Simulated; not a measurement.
## Electronic structure of NiPtF6 in real space

```
CELL_PARAMETERS angstrom
-2.47095 4.27982 0.00000
4.94191 0.00000 0.00000
0.00000 0.00000 -13.71304
ATOMIC_POSITIONS crystal
Ni 0.66667 0.33333 0.83333
Ni 0.00000 0.00000 0.50000
Ni 0.33333 0.66667 0.16667
F 0.36833 0.99167 0.74967
F 0.70167 0.65833 0.41633
F 0.03500 0.32500 0.08300
F 0.62333 0.63167 0.74967
F 0.95667 0.29833 0.41633
F 0.29000 0.96500 0.08300
F 0.00833 0.37667 0.74967
F 0.34167 0.04333 0.41633
F 0.67500 0.71000 0.08300
F 0.96500 0.67500 0.91700
F 0.29833 0.34167 0.58367
F 0.63167 0.00833 0.25033
F 0.71000 0.03500 0.91700
F 0.04333 0.70167 0.58367
F 0.37667 0.36833 0.25033
F 0.32500 0.29000 0.91700
F 0.65833 0.95667 0.58367
F 0.99167 0.62333 0.25033
Pt 0.33333 0.66667 0.66667
Pt 0.66667 0.33333 0.33333
Pt 0.00000 0.00000 0.00000
```

Space group R-3; not relaxed (largest force 1.0 eV/Å); computed pressure about 8 GPa in this cell; spin-polarised.

The calculation used DFT, PAW plane waves, r2SCAN.

In a PAW calculation such maps are meaningful between the atoms, not at the nuclei.

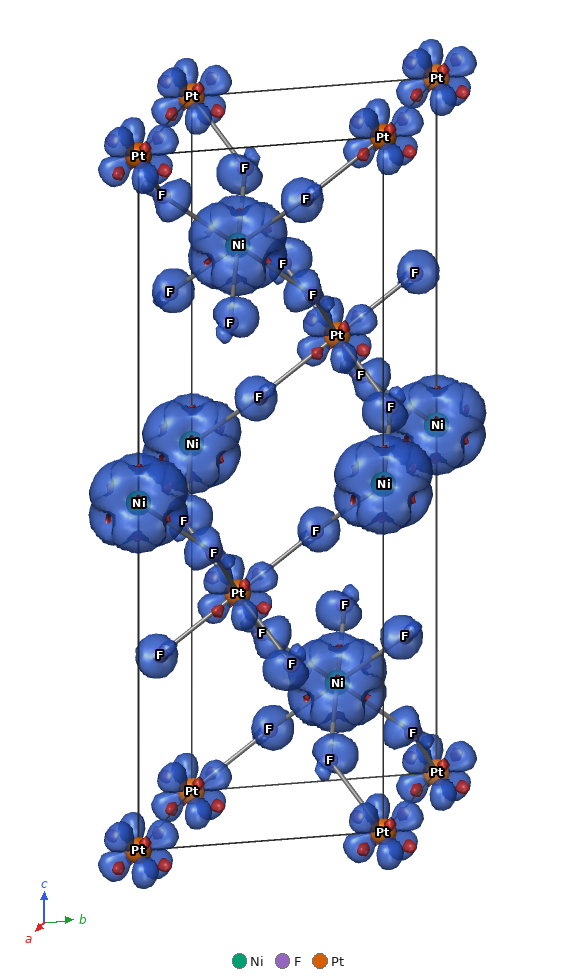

Figure 1. Isosurfaces of the spin density at +0.03 (blue) and −0.03 e/Å³ (red), seen slightly off an axis. Sticks mark near contacts.

Describe the spin distribution.

Answer. The largest spin moments sit on Ni: +1.7 μB (×3) in one cell of 24 atoms: parallel main moments, as the calculation's own cell holds one site of this kind. The cell of the calculation (8 atoms) carries 2.0 μB of net spin moment.

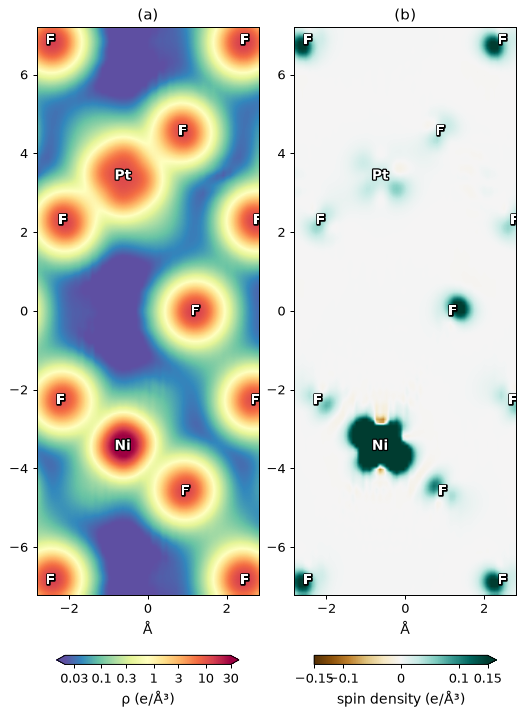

Figure 2. (a) valence electron density; (b) spin density on the (100) plane of the conventional cell.

Describe what can be read from this map.

Answer. The plane passes through Ni, F and Pt nuclei.
Pt–F (1.90 Å): ρ is about 0.99 e/Å³ halfway.
Ni–F (1.96 Å): ρ is about 0.49 e/Å³ halfway.
Between the atoms the lowest density in this plane is 0.008 e/Å³.

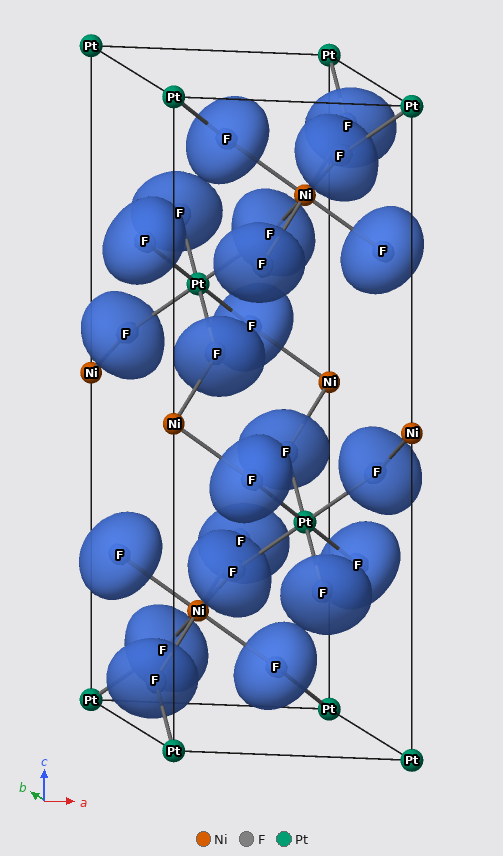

Figure 3. Isosurface of the electron localisation function at 0.6 (blue), seen slightly off an axis. Core shells and regions of very low density are left out. Sticks mark near contacts.

Describe the localisation domains.

Answer. The surface consists of 18 regions wrapped around F (the valence shell of each), counted in one cell of 24 atoms. Any copies at cell faces, edges or corners count once.


Pt–F (1.90 Å): the ELF peaks at about 0.75 in the valence shell of F, 0.6 Å from its nucleus, and is about 0.15 at the midpoint: no localised pair shows between them. Ni–F (1.96 Å): the ELF peaks at about 0.80 in the valence shell of F, 0.6 Å from its nucleus, and is about 0.10 at the midpoint (no shared electron pair shows on this line).

What Bader charges does the calculation give?

Answer. Electrons move from Ni and Pt towards F. Bader charges: Ni +1.55, F −0.61 and Pt +2.12 e.

Metal or insulator at this level of theory?

Answer. It is gapped, with a Kohn–Sham gap of 2.2 eV at the computed k-points, an upper bound to the gap of this method.

The run behind this (8 atoms in its input) needed 78 s on one thread (processor not recorded). Launch command: `dft run input.yaml --threads 1 --pin off --max-ram 2560MiB --backend cpu --events-out ev --progress --plain --runs-dir out`. The program was a development build.
